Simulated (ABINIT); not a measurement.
## Run report: CoO, single-point calculation (part 2 of 2)

CoO (2 atoms in the cell); Kohn-Sham DFT of a periodic cell, LDA, JTH PAW LDA v2.0, spin-polarised (ABINIT 10.8.3); cutoff 707.5 eV, 10×10×10 k-mesh, Gaussian smearing of 0.1 eV, collinear spins. The structure derives from a Materials Project entry.

Geometry of the input (Å; fractional positions):
```
1.5055  0.8692  2.4399
-1.5055  0.8692  2.4399
0.0000  -1.7384  2.4399
Co 0.0000  0.0000  0.0000
O  0.5000  0.5000  0.5000
```

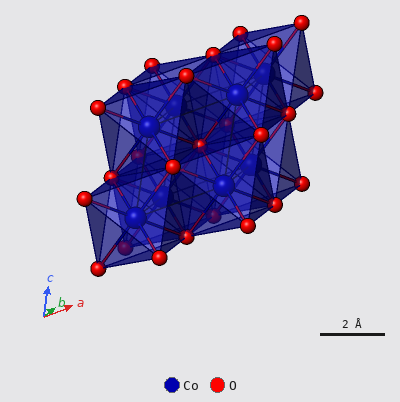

Figure 1. The input geometry (polyhedral view of the cell of the calculation, seen slightly off an axis; polyhedra are completed across the faces of the cell). An atom can appear more than once, as a periodic image.

### The program's output, continued
```
           spinat      0.0000000000E+00  0.0000000000E+00  2.0000000000E+00
                       0.0000000000E+00  0.0000000000E+00  0.0000000000E+00
           tolvrs      1.00000000E-09
           tsmear      3.67493222E-03 Hartree
            typat      1  2
           useylm           1
                       outvars : Printing only first  50 k-points.
           xangst      0.0000000000E+00  0.0000000000E+00  0.0000000000E+00
                       0.0000000000E+00  2.6458862716E-11  3.6598903568E+00
            xcart      0.0000000000E+00  0.0000000000E+00  0.0000000000E+00
                       0.0000000000E+00  5.0000004137E-11  6.9161904252E+00
             xred      0.0000000000E+00  0.0000000000E+00  0.0000000000E+00
                       5.0000000000E-01  5.0000000000E-01  5.0000000000E-01
            znucl       27.00000    8.00000

================================================================================

 chkinp: Checking input parameters for consistency.

================================================================================
== DATASET  1 ==================================================================

--- !DatasetInfo
iteration_state: {dtset: 1, }
dimensions: {natom: 2, nkpt: 116, mband: 16, nsppol: 2, nspinor: 1, nspden: 2, mpw: 842, }
cutoff_energies: {ecut:  26.0, pawecutdg:  48.0, }
electrons: {nelect:   2.30000000E+01, charge:   0.00000000E+00, occopt:   7.00000000E+00, tsmear:   3.67493222E-03, }
meta: {optdriver: 0, ionmov: 0, optcell: 0, iscf: 17, paral_kgb: 0, }
...

 Exchange-correlation functional for the present dataset will be:
  LDA: Perdew-Wang 92 LSD fit to Ceperley-Alder data - ixc=7
  J.P.Perdew and Y.Wang, PRB 45, 13244 (1992)

 Real(R)+Recip(G) space primitive vectors, cartesian coordinates (Bohr,Bohr^-1):
 R(1)=  2.8449251  1.6425183  4.6107936  G(1)=  0.1757515  0.1014702  0.0722941
 R(2)= -2.8449251  1.6425183  4.6107936  G(2)= -0.1757515  0.1014702  0.0722941
 R(3)=  0.0000000 -3.2850366  4.6107936  G(3)=  0.0000000 -0.2029404  0.0722941
 Unit cell volume ucvol=  1.2927305E+02 bohr^3
 Angles (23,13,12)=  6.03333398E+01  6.03333398E+01  6.03333398E+01 degrees

 Coarse grid specifications (used for wave-functions):

 getcut: wavevector=  0.0000  0.0000  0.0000  ngfft=  27  27  27
         ecut(hartree)=     26.000   => boxcut(ratio)=   2.00301

 Fine grid specifications (used for densities):

 getcut: wavevector=  0.0000  0.0000  0.0000  ngfft=  36  36  36
         ecut(hartree)=     48.000   => boxcut(ratio)=   2.03896

--- Pseudopotential description ------------------------------------------------
- pspini: atom type   1  psp file is ./Co.LDA_PW-JTH.xml
 Pseudopotential format is: paw10
 basis_size (lnmax)=  6 (lmn_size= 18), orbitals=   0   0   1   1   2   2
 Spheres core radius: rc_sph= 2.10903434
 Shapefunction is SIN type: shapef(r)=[sin(pi*r/rshp)/(pi*r/rshp)]**2
 Radius for shape functions =  1.60384542
 Compensation charge density is not taken into account in XC energy/potential

- pspini: atom type   2  psp file is ./O.LDA_PW-JTH.xml
 Pseudopotential format is: paw10
 basis_size (lnmax)=  4 (lmn_size=  8), orbitals=   0   0   1   1
 Spheres core radius: rc_sph= 1.41465230
 Shapefunction is SIN type: shapef(r)=[sin(pi*r/rshp)/(pi*r/rshp)]**2
 Radius for shape functions =  1.20231231
 Compensation charge density is not taken into account in XC energy/potential

   4.40312811E+02                                ecore*ucvol(ha*bohr**3)
--------------------------------------------------------------------------------

================================================================================

--- !BeginCycle
iteration_state: {dtset: 1, }
solver: {iscf: 17, nstep: 100, nline: 4, wfoptalg: 10, }
tolerances: {tolvrs: 1.00E-09, }
...

     iter   Etot(hartree)      deltaE(h)  residm     nres2   difmagsph maxmagsph
 ETOT  1  -159.42962151939    -1.594E+02 2.533E+01 7.403E+01 5.774E-01 5.774E-01
 ETOT  2  -162.66652404802    -3.237E+00 8.680E-01 5.591E+01 1.757E-01 7.531E-01
 ETOT  3  -162.66399334810     2.531E-03 2.390E-01 2.836E+01 8.666E-01 1.620E+00
 ETOT  4  -162.63111183137     3.288E-02 1.937E-01 3.945E+00 2.602E-01 1.360E+00
 ETOT  5  -162.63309984990    -1.988E-03 1.692E-01 1.525E+00 3.440E-01 1.704E+00
 ETOT  6  -162.63447494476    -1.375E-03 3.507E-03 2.620E+00 1.485E-01 1.852E+00
 ETOT  7  -162.63802213088    -3.547E-03 1.721E-03 3.111E+00 1.895E-01 2.042E+00
 ETOT  8  -162.63772720052     2.949E-04 2.770E-03 2.062E+00 7.848E-02 2.120E+00
 ETOT  9  -162.63761306603     1.141E-04 3.658E-03 1.444E-01 3.055E-01 2.426E+00
 ETOT 10  -162.63802757557    -4.145E-04 1.973E-03 2.975E-02 6.395E-02 2.490E+00
 ETOT 11  -162.63794968316     7.789E-05 1.509E-03 6.055E-02 3.303E-02 2.523E+00
 ETOT 12  -162.63802213584    -7.245E-05 1.401E-03 3.277E-02 5.947E-02 2.463E+00
 ETOT 13  -162.63805145142    -2.932E-05 7.154E-04 1.258E-02 3.916E-02 2.502E+00
 ETOT 14  -162.63804803303     3.418E-06 6.298E-04 5.415E-03 7.874E-03 2.494E+00
 ETOT 15  -162.63804722394     8.091E-07 3.561E-04 1.960E-03 2.944E-03 2.497E+00
 ETOT 16  -162.63804671833     5.056E-07 4.352E-04 6.777E-04 3.995E-04 2.498E+00
 ETOT 17  -162.63804658560     1.327E-07 1.709E-04 1.314E-04 5.238E-04 2.497E+00
 ETOT 18  -162.63804654934     3.627E-08 1.501E-04 3.788E-06 1.160E-03 2.496E+00
 ETOT 19  -162.63804655050    -1.164E-09 8.598E-05 6.530E-07 1.219E-04 2.496E+00
 ETOT 20  -162.63804655032     1.820E-10 1.322E-04 6.577E-08 3.957E-05 2.496E+00
 ETOT 21  -162.63804655033    -1.032E-11 7.257E-05 3.856E-09 1.560E-06 2.496E+00
 ETOT 22  -162.63804655033    -1.478E-12 1.094E-04 8.179E-10 1.895E-06 2.496E+00

 At SCF step   22       nres2   =  8.18E-10 < tolvrs=  1.00E-09 =>converged.

 Cartesian components of stress tensor (hartree/bohr^3)
  sigma(1 1)=  6.08907167E-04  sigma(3 2)= -1.94879411E-13
  sigma(2 2)=  6.08907166E-04  sigma(3 1)=  0.00000000E+00
  sigma(3 3)=  6.18075241E-04  sigma(2 1)=  0.00000000E+00

--- !ResultsGS
iteration_state: {dtset: 1, }
comment   : Summary of ground state results
lattice_vectors:
- [  2.8449251,   1.6425183,   4.6107936, ]
- [ -2.8449251,   1.6425183,   4.6107936, ]
- [  0.0000000,  -3.2850366,   4.6107936, ]
lattice_lengths: [   5.66135,    5.66135,    5.66135, ]
lattice_angles: [ 60.333,  60.333,  60.333, ] # degrees, (23, 13, 12)
lattice_volume:   1.2927305E+02
convergence: {deltae: -1.478E-12, res2:  8.179E-10, residm:  1.094E-04, diffor: null, }
etotal    :  -1.62638047E+02
entropy   :   0.00000000E+00
fermie    :   3.79236016E-01
cartesian_stress_tensor: # hartree/bohr^3
- [  6.08907167E-04,   0.00000000E+00,   0.00000000E+00, ]
- [  0.00000000E+00,   6.08907166E-04,  -1.94879411E-13, ]
- [  0.00000000E+00,  -1.94879411E-13,   6.18075241E-04, ]
pressure_GPa:  -1.8005E+01
xred      :
- [  0.0000E+00,   0.0000E+00,   0.0000E+00, Co]
- [  5.0000E-01,   5.0000E-01,   5.0000E-01,  O]
cartesian_forces: # hartree/bohr
- [ -0.00000000E+00,  -0.00000000E+00,  -0.00000000E+00, ]
- [ -0.00000000E+00,  -0.00000000E+00,  -0.00000000E+00, ]
force_length_stats: {min:   0.00000000E+00, max:   0.00000000E+00, mean:   0.00000000E+00, }
...

 Integrated electronic and magnetization densities in atomic spheres:
 ------------------------------------------------------------------------------------------------------------
 Radius=ratsph(iatom), smearing ratsm=  0.0000. Diff(up-dn)=approximate z local magnetic moment.
    Atom    Radius    up_density   dn_density  Total(up+dn)  Diff(up-dn)
    1 Co   2.10903     8.897421     6.401473     15.298895     2.495948
    2  O   1.41465     2.385353     2.083386      4.468739     0.301966
 ------------------------------------------------------------------------------------------------------------
  Sum:                11.282774     8.484860     19.767634     2.797914
 Total magnetization (from the atomic spheres):                2.797914
 Total magnetization (exact up - dn):                          2.873136

================================================================================

 ----iterations are completed or convergence reached----

 Mean square residual over all n,k,spin=   11.349E-08; max=  10.937E-05
 reduced coordinates (array xred) for    2 atoms
       0.000000000000      0.000000000000      0.000000000000
       0.500000000000      0.500000000000      0.500000000000
 rms dE/dt=  0.0000E+00; max dE/dt=  0.0000E+00; dE/dt below (all hartree)
    1       0.000000000000      0.000000000000      0.000000000000
    2       0.000000000000      0.000000000000      0.000000000000

 cartesian coordinates (angstrom) at end:
    1      0.00000000000000     0.00000000000000     0.00000000000000
    2      0.00000000000000     0.00000000002646     3.65989035679846

 cartesian forces (hartree/bohr) at end:
    1     -0.00000000000000    -0.00000000000000    -0.00000000000000
    2     -0.00000000000000    -0.00000000000000    -0.00000000000000
 frms,max,avg= 0.0000000E+00 0.0000000E+00   0.000E+00  0.000E+00  0.000E+00 h/b

 cartesian forces (eV/Angstrom) at end:
    1     -0.00000000000000    -0.00000000000000    -0.00000000000000
    2     -0.00000000000000    -0.00000000000000    -0.00000000000000
 frms,max,avg= 0.0000000E+00 0.0000000E+00   0.000E+00  0.000E+00  0.000E+00 e/A
 length scales=  1.000000000000  1.000000000000  1.000000000000 bohr
              =  0.529177210544  0.529177210544  0.529177210544 angstroms
 Fermi (or HOMO) energy (eV) =  10.31954   Average Vxc (eV)= -12.46734
 Eigenvalues (   eV  ) for nkpt= 116  k points, SPIN UP:
 kpt#   1, nband= 16, wtk=  0.00100, kpt=  0.0000  0.0000  0.0000 (reduced coord)
 -85.71643  -49.37496  -49.37496  -49.36918   -9.92268    6.90474    6.90474    6.95371
   7.16724    7.16724    7.20013    7.20013    7.20514   11.16860   26.83520   28.08166
 prteigrs : prtvol=0 or 1, do not print more k-points.

 Eigenvalues (   eV  ) for nkpt= 116  k points, SPIN DOWN:
 kpt#   1, nband= 16, wtk=  0.00100, kpt=  0.0000  0.0000  0.0000 (reduced coord)
 -82.86786  -46.61162  -46.61162  -46.61067   -9.38042    7.51164    7.51164    7.56459
   9.18779    9.18779    9.22110    9.89666    9.89666   11.72961   26.90643   28.76400
 prteigrs : prtvol=0 or 1, do not print more k-points.

--- !EnergyTerms
iteration_state     : {dtset: 1, }
comment             : Components of total free energy in Hartree
kinetic             :  1.91926439940724E+01
hartree             :  4.20725713983037E+01
xc                  : -5.93206252994321E+00
Ewald energy        : -1.06671679641478E+02
psp_core            :  3.40606814732446E+00
local_psp           : -1.41136233222246E+02
PAW spherical_terms :  2.64313585860642E+01
internal            : -1.62637333267902E+02
'-kT*entropy'       : -7.12784940281958E-04
total_energy        : -1.62638046052843E+02
total_energy_eV     : -4.42560668943555E+03
...

--- !EnergyTermsDC
iteration_state     : {dtset: 1, }
comment             : '"Double-counting" decomposition of free energy'
band_energy         : -1.41434314954090E+01
Ewald energy        : -1.06671679641478E+02
psp_core            :  3.40606814732446E+00
xc_dc               : -4.02376306307747E+01
PAW spherical_terms : -4.99066014505141E+00
internal            : -1.62637333765389E+02
'-kT*entropy'       : -7.12784940281958E-04
total_energy_dc     : -1.62638046550329E+02
total_energy_dc_eV  : -4.42560670297285E+03
...

--- !EnergyTermsWithPAWCore
iteration_state     : {dtset: 1, }
comment             : 'Components of total free energy, including PAW core contributions'
Total energy        : -1.46589078511282E+03
Total energy DC     : -1.46589078561030E+03
Total energy (eV)   : -3.98889203481292E+04
Total energy DC (eV): -3.98889203616665E+04
...

 Cartesian components of stress tensor (hartree/bohr^3)
  sigma(1 1)=  6.08907167E-04  sigma(3 2)= -1.94879411E-13
  sigma(2 2)=  6.08907166E-04  sigma(3 1)=  0.00000000E+00
  sigma(3 3)=  6.18075241E-04  sigma(2 1)=  0.00000000E+00

-Cartesian components of stress tensor (GPa)         [Pressure= -1.8005E+01 GPa]
- sigma(1 1)=  1.79146674E+01  sigma(3 2)= -5.73355021E-09
- sigma(2 2)=  1.79146673E+01  sigma(3 1)=  0.00000000E+00
- sigma(3 3)=  1.81844014E+01  sigma(2 1)=  0.00000000E+00

== END DATASET(S) ==============================================================
================================================================================

 -outvars: echo values of variables after computation  --------
            acell      1.0000000000E+00  1.0000000000E+00  1.0000000000E+00 Bohr
           etotal     -1.6263804655E+02
            fcart     -0.0000000000E+00 -0.0000000000E+00 -0.0000000000E+00
                      -0.0000000000E+00 -0.0000000000E+00 -0.0000000000E+00
            rprim      2.8449251281E+00  1.6425182886E+00  4.6107936168E+00
                      -2.8449251281E+00  1.6425182886E+00  4.6107936168E+00
                       0.0000000000E+00 -3.2850365771E+00  4.6107936168E+00
           strten      6.0890716704E-04  6.0890716593E-04  6.1807524064E-04
                      -1.9487941071E-13  0.0000000000E+00  0.0000000000E+00
           xangst      0.0000000000E+00  0.0000000000E+00  0.0000000000E+00
                       0.0000000000E+00  2.6458862716E-11  3.6598903568E+00
             xred      0.0000000000E+00  0.0000000000E+00  0.0000000000E+00
                       5.0000000000E-01  5.0000000000E-01  5.0000000000E-01
 Calculation completed.
```

### Summary

- outcome: converged
- space group (tolerance 0.01 Å): R-3m (166)
- electrons treated: 23
- free energy: −4425.6067 eV
- gap on the k-point mesh: none (metallic)
- net moment of the cell: 2.87 μB
- pressure: −18.00 GPa
- largest force (length of the vector): under 0.001 eV/Å
- hardware: 1 thread of Arm Neoverse V2, 24 GiB of memory available, shared host

### Notes

The cell is under a tension of 18.0 GPa at this level, so it is not at its volume of zero pressure.
